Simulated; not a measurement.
# Al2Cu: what the fields show

```
CELL_PARAMETERS angstrom
5.99078 0.00000 0.00000
0.00000 5.99078 0.00000
0.00000 0.00000 4.81216
ATOMIC_POSITIONS crystal
Al 0.15946 0.34054 0.00000
Al 0.65946 0.84054 0.50000
Al 0.65946 0.15946 0.00000
Al 0.15946 0.65946 0.50000
Al 0.34054 0.84054 0.00000
Al 0.84054 0.34054 0.50000
Al 0.34054 0.15946 0.50000
Al 0.84054 0.65946 0.00000
Cu 0.00000 0.00000 0.75000
Cu 0.50000 0.50000 0.25000
Cu 0.00000 0.00000 0.25000
Cu 0.50000 0.50000 0.75000
```

Space group I4/mcm; a cell that goes back to a database of computed crystals (as listed there, or changed since), not necessarily the ambient phase; computed without spin polarisation.

Level of theory: DFT r2SCAN, scalar-relativistic, plane waves, PAW.

In a PAW calculation such maps are meaningful between the atoms, not at the nuclei.

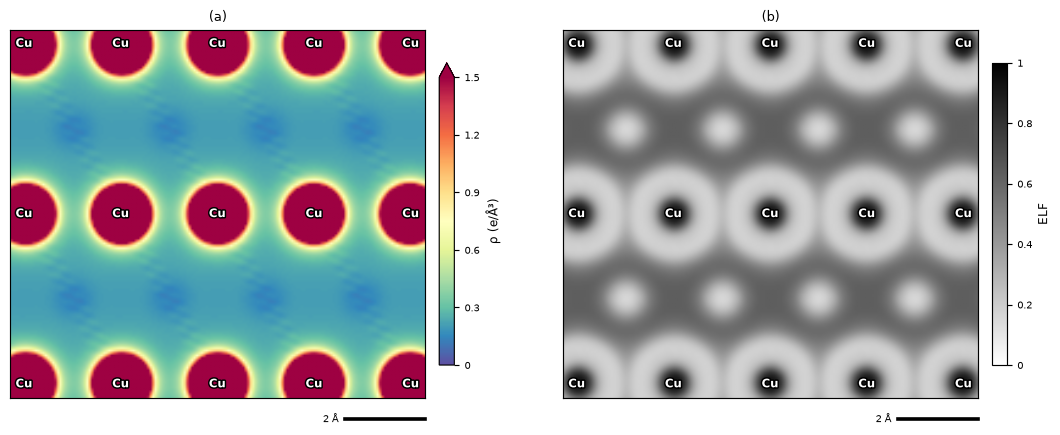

Figure 1. (a) valence charge density (pseudo); (b) electron localisation function on the (11̄0) plane of the conventional cell.

> Describe what can be read from this map.

- The plane passes through Cu nuclei.
- Atoms just off the plane (Al, 0.8 Å away) can leave unmarked features too.
- Cu–Cu (2.41 Å): ρ at the midpoint is about 0.36 e/Å³; the ELF is about 0.25 at the midpoint; no localised pair shows between them.
- Between the atoms the lowest density in this plane is 0.18 e/Å³.
- The features right at Cu lie inside the PAW spheres, where the map follows smoothed inner orbitals and isn't to be read closely.

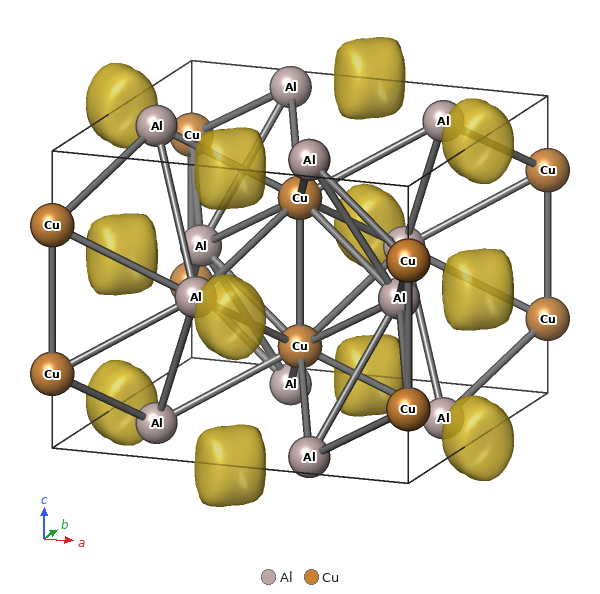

Figure 2. Isosurface of the electron localisation function at 0.7 (yellow), seen slightly off an axis. Only the valence region is drawn (cores and ρ < 0.01 e/Å³ removed). Sticks mark near contacts.

> Where are the electrons localised?

At this value the surface marks out four regions between bonded Al–Al atoms, counted in one cell of 12 atoms. Regions shared between cells count once.


 Al–Cu (2.55 Å): the ELF peaks at about 0.65 between the atoms.

> Metal or insulator at this level of theory?

It is metallic or semimetallic at this level of theory: no gap opens.

Run time: a run of the r2SCAN cell relaxation behind this (6 atoms in its input) took 5.5 min of wall time on one thread of Intel Xeon at 2.5 GHz (Skylake/Cascade Lake), with a peak memory of 0.77 GiB. The command was `dft run input.yaml --threads 1 --pin off --max-ram 2560MiB --backend cpu --events-out ev --progress --plain --runs-dir out`. The host was shared, so the time is rough. The program was a development build.
